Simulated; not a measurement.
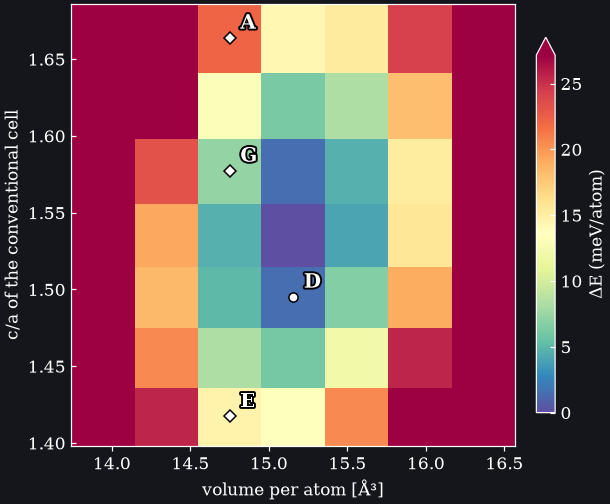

Bi₂O₃ (P-3m1, No. 164; 5 atoms in the cell). 
- The energy is mapped over volume and the cell's shape.
- First axis: volume per atom. Second axis: c/a of the conventional cell.
- Relaxed at each point: the atoms inside the fixed cell.
- The scan uses a 7 × 7 grid.
- Points are written as (first, second).
- Energies: meV/atom, counted from the lowest grid point.
- Theory: DFT PBEsol, scalar-relativistic, plane waves, PAW. Settings: cutoff 520 eV, k-mesh 9×9×6 in the order of the run's cell vectors, gaussian smearing 0.05 eV, no spin polarisation.

Drawn: one coloured cell a grid point, one colour for all values above the top of the scale, lettered points.

Is E the lowest point of the computed grid?

Answer. No. E lies 14.7 meV/atom above the lowest grid point, which is at (15.15 Å³, 1.536).

Rank the lettered points by energy, lowest first.

Answer. D (1.6 meV/atom), G (7.3 meV/atom), E (14.7 meV/atom), A (22.2 meV/atom).

Time and hardware: the run behind this (5 atoms in its input) took 18 min (wall time) on one thread of Intel Xeon 6975P-C (Granite Rapids). The host was shared, and the program was a development build.
